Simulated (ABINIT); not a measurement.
**Geometry relaxation of ZrSnTe (part 5 of 5)**

Continued. System: ZrSnTe (P4/nmm, 6 atoms in the cell). Method: Kohn-Sham DFT of a periodic cell, LDA, JTH PAW LDA v2.0, no spin polarisation (ABINIT 10.8.3); cutoff 598.65 eV, 5×5×2 k-mesh, fermi-dirac of 0.05 eV. The structure derives from a Materials Project entry.

Geometry of the input (Å; fractional positions):
```
4.0971  0.0000  0.0000
0.0000  4.0971  0.0000
0.0000  0.0000  8.7858
Te 0.0000  0.5000  0.3806
Te 0.5000  0.0000  0.6194
Sn 0.5000  0.5000  0.0000
Sn 0.0000  0.0000  0.0000
Zr 0.0000  0.5000  0.7364
Zr 0.5000  0.0000  0.2636
```

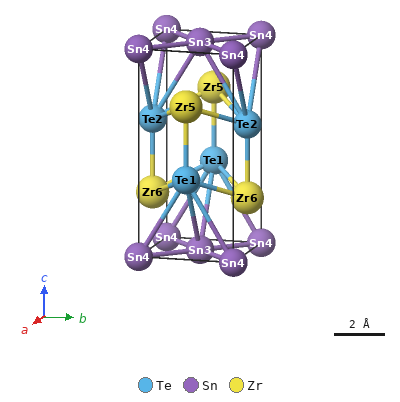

Figure 1. The geometry at step 5 of the log (ball-and-stick view of the cell of the calculation, seen slightly off an axis; atoms are numbered from 1 in the order of the input).

Trajectory as extended XYZ, continued
```
6
Lattice="4.0129 0.0000 0.0000 0.0000 4.0129 0.0000 0.0000 0.0000 8.6265" Properties=species:S:1:pos:R:3:forces:R:3 step=3 energy=-6860.82007
Te    0.0000    2.0064    3.2895    0.0000   0.0000   0.1162
Te    2.0064    0.0000    5.3370    0.0000   0.0000  -0.1162
Sn    2.0064    2.0064    0.0000    0.0000   0.0000   0.0000
Sn    0.0000    0.0000    0.0000    0.0000   0.0000   0.0000
Zr    0.0000    2.0064    6.3501    0.0000   0.0000  -0.0628
Zr    2.0064    0.0000    2.2764    0.0000   0.0000   0.0628
6
Lattice="4.0136 0.0000 0.0000 0.0000 4.0136 0.0000 0.0000 0.0000 8.6294" Properties=species:S:1:pos:R:3:forces:R:3 step=4 energy=-6860.82052
Te    0.0000    2.0068    3.2923    0.0000   0.0000   0.1014
Te    2.0068    0.0000    5.3372    0.0000   0.0000  -0.1014
Sn    2.0068    2.0068    0.0000    0.0000   0.0000   0.0000
Sn    0.0000    0.0000    0.0000    0.0000   0.0000   0.0000
Zr    0.0000    2.0068    6.3514    0.0000   0.0000  -0.0527
Zr    2.0068    0.0000    2.2780    0.0000   0.0000   0.0527
6
Lattice="4.0131 0.0000 0.0000 0.0000 4.0131 0.0000 0.0000 0.0000 8.6367" Properties=species:S:1:pos:R:3:forces:R:3 step=5 energy=-6860.82184
Te    0.0000    2.0065    3.3037    0.0000   0.0000   0.0245
Te    2.0065    0.0000    5.3330    0.0000   0.0000  -0.0245
Sn    2.0065    2.0065    0.0000    0.0000   0.0000   0.0000
Sn    0.0000    0.0000    0.0000    0.0000   0.0000   0.0000
Zr    0.0000    2.0065    6.3521    0.0000   0.0000  -0.0019
Zr    2.0065    0.0000    2.2846    0.0000   0.0000   0.0019
6
Lattice="4.0115 0.0000 0.0000 0.0000 4.0115 0.0000 0.0000 0.0000 8.6352" Properties=species:S:1:pos:R:3:forces:R:3 step=6 energy=-6860.82198
Te    0.0000    2.0058    3.3052    0.0000   0.0000   0.0067
Te    2.0058    0.0000    5.3300    0.0000   0.0000  -0.0067
Sn    2.0058    2.0058    0.0000    0.0000   0.0000   0.0000
Sn    0.0000    0.0000    0.0000    0.0000   0.0000   0.0000
Zr    0.0000    2.0058    6.3500    0.0000   0.0000   0.0082
Zr    2.0058    0.0000    2.2851    0.0000   0.0000  -0.0082
```

Summary

| quantity | value |
| --- | --- |
| outcome | converged |
| space group (tolerance 0.01 Å) | P4/nmm (129) |
| electrons treated | 64 |
| free energy | −6860.8220 eV |
| Fermi energy | 3.915 eV |
| gap on the k-point mesh | none (metallic) |
| pressure | −0.06 GPa |
| final volume | 138.96 Å³ |
| largest force (length of the vector) at the end | 0.008 eV/Å |
| final cell | a = 4.012 Å, b = 4.012 Å, c = 8.635 Å, α = 90.00°, β = 90.00°, γ = 90.00° |
| hardware | 4 threads of Arm Neoverse V2, 24 GiB of memory available, shared host |
| wall time | 3.5 min (CPU time 14 min) |
| peak memory | 0.6 GiB |
